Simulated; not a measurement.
System: BaTiO3.

Input file:

```
crystal:
  lattice:
    - [3.9255733564, 0.0, 0.0]
    - [0.0, 3.9255733564, 0.0]
    - [0.0, 0.0, 4.0757530286]
  atoms:
    - { symbol: Ba, position: [0.0, 0.0, 0.9863187693] }
    - { symbol: Ti, position: [0.5, 0.5, 0.4690806688] }
    - { symbol: O, position: [0.5, 0.5, 0.0378497747] }
    - { symbol: O, position: [0.5, 0.0, 0.5173753936] }
    - { symbol: O, position: [0.0, 0.5, 0.5173753936] }
basis:
  ecutwfc: 420
kpoints:
  mp_grid: { grid: [8, 8, 6] }
hamiltonian:
  xc: pbe
scf:
  occupations: { method: gaussian, width: 0.05 }
output:
  forces: true
  stress: true
  eigenvalues: true
  write_density: true
  write_potential: true
  elf: true
  volumetric_format: npy
```

Launched as:

```sh
dft run input.yaml --threads 2 --pin off --max-ram 5120MiB --backend cpu --events-out ev --progress --plain --runs-dir out
```

Below, planes, directions and counts refer to the conventional cell (a = 3.93 Å, b = 3.93 Å, c = 4.08 Å, α = 90.00°, β = 90.00°, γ = 90.00°).

Space group P4mm; changed on purpose from its base cell (strain -0.015 along x and y, -0.030 along z, atoms carried along); not relaxed (largest force 1.2 eV/Å); computed pressure about 11 GPa in this cell; computed without spin polarisation.

These are results of an electronic-structure code, DFT PBE, scalar-relativistic, plane waves, PAW, not measurements.

**Predict the valence pseudo-density and electron localisation function between the atoms.**

Ba–O (2.74 Å): ρ is about 0.23 e/Å³ halfway; the ELF is about 0.15 at the midpoint: a largely ionic contact.
Ti–O (1.97 Å): ρ is about 0.67 e/Å³ halfway; the ELF peaks at about 0.85 in the valence shell of O, 0.6 Å from its nucleus, and is about 0.20 at the midpoint; no shared electron pair shows on this line.
Ba–O (2.92 Å): the density is about 0.16 e/Å³ at the midpoint; the ELF is about 0.10 at the midpoint: a largely ionic contact.

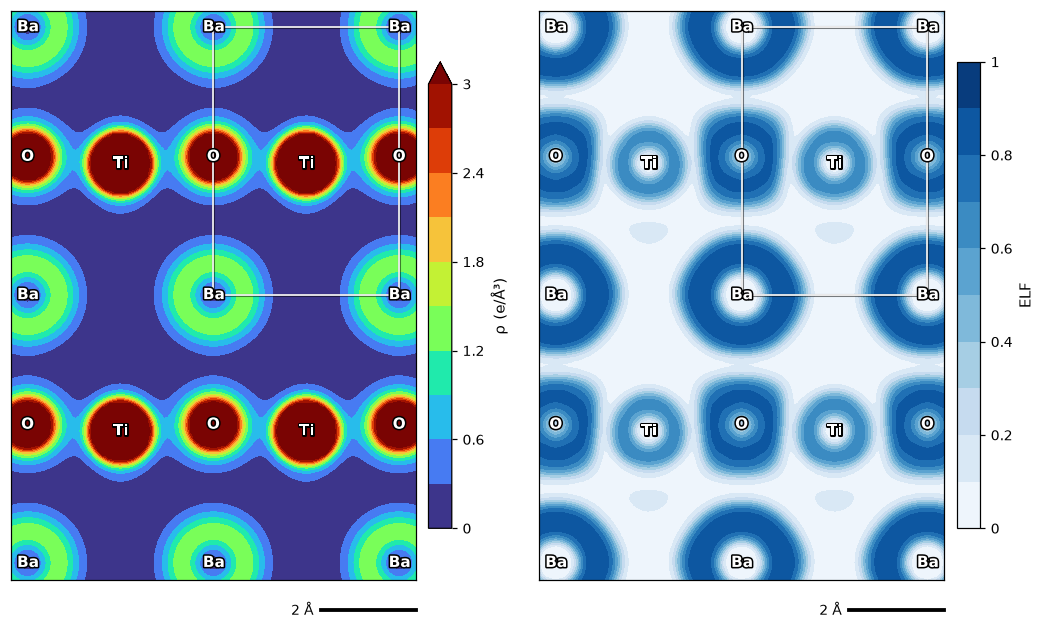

Computed valence pseudo-density and electron localisation function on the (101̄) plane of the conventional cell, in this order. 

In a PAW calculation such maps are meaningful between the atoms, not at the nuclei.

Cost: the PBE single point behind this (5 atoms in its input) took 6.8 s (wall time) on 2 threads of Arm Neoverse V2, with a peak memory of 0.41 GiB. The host was shared, so the time is rough. The program was a development build.
